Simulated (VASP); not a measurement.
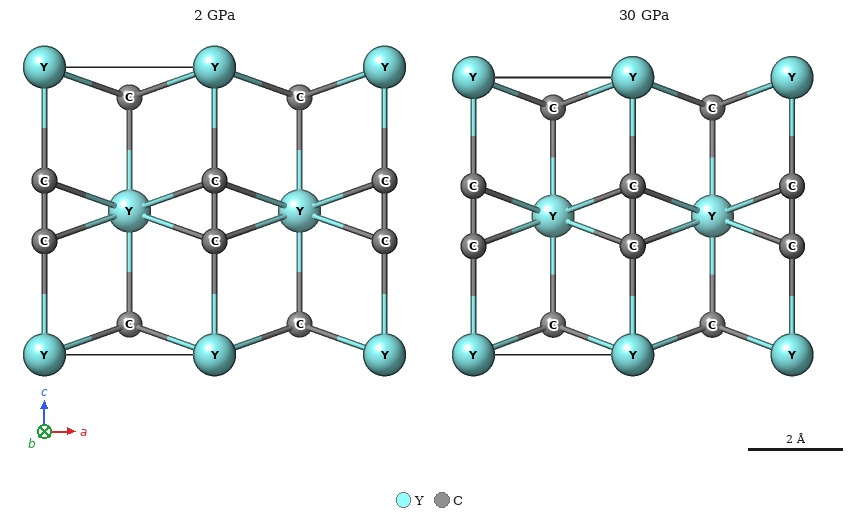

Crystalline YC₂ (set up in I4/mmm), relaxed (cell and atoms) at several target pressures. The picture shows the first and the last member. Style: ball-and-stick. Shown: the conventional cell (2 times the calculation's cell), repeated 2 × 1 × 1 with one cell outlined, along the b axis. Lengths and directions refer to the drawn axes.

Computed with VASP 6.6.1: PBE, VASP PAW PBE potentials, recommended. Set-up: plane-wave cutoff 600 eV; k-point mesh 10 × 10 × 10; occupations fermi-dirac; smearing width 0.05 eV; no spin polarisation.

```tsv
pressure (GPa)	volume (Å³/atom)	a (Å)	c (Å)
2	13.692	3.648	6.172
5	?	?	?
10	12.884	3.561	6.095
20	12.147	3.480	6.017
30	11.580	3.417	5.949
```

### Fill in the missing row.

A parabola through three neighbouring rows (2, 10, 20) gives, with Lagrange weights, (0.5208)(13.692) + (0.5625)(12.884) + (−0.0833)(12.147) = 13.366 Å³/atom. The calculation gives 13.356 Å³/atom (a = 3.612 Å, c = 6.142 Å). The estimate is 0.010 Å³/atom too high. From the first member to the last: Y–Y 3.648 → 3.417 Å, C–Y 2.661 → 2.501 Å, C–Y 2.435 → 2.329 Å.

The whole series:

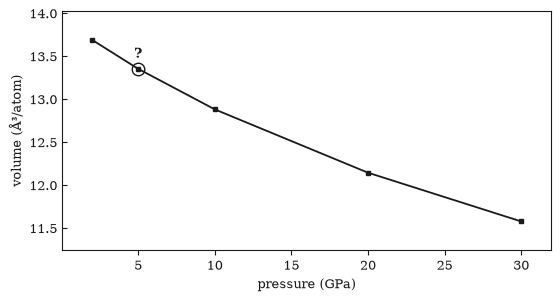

Time and hardware: 5 timed runs behind this (PBE cell relaxation; inputs of 3 atoms) took 4.7 to 12 min of wall time each (median 6.1 min), on one MPI rank of AMD EPYC 7R13 (Zen 3). Launch command: `mpirun -np 1 vasp_std > vasp.out`. The hosts were shared, so the times are rough.
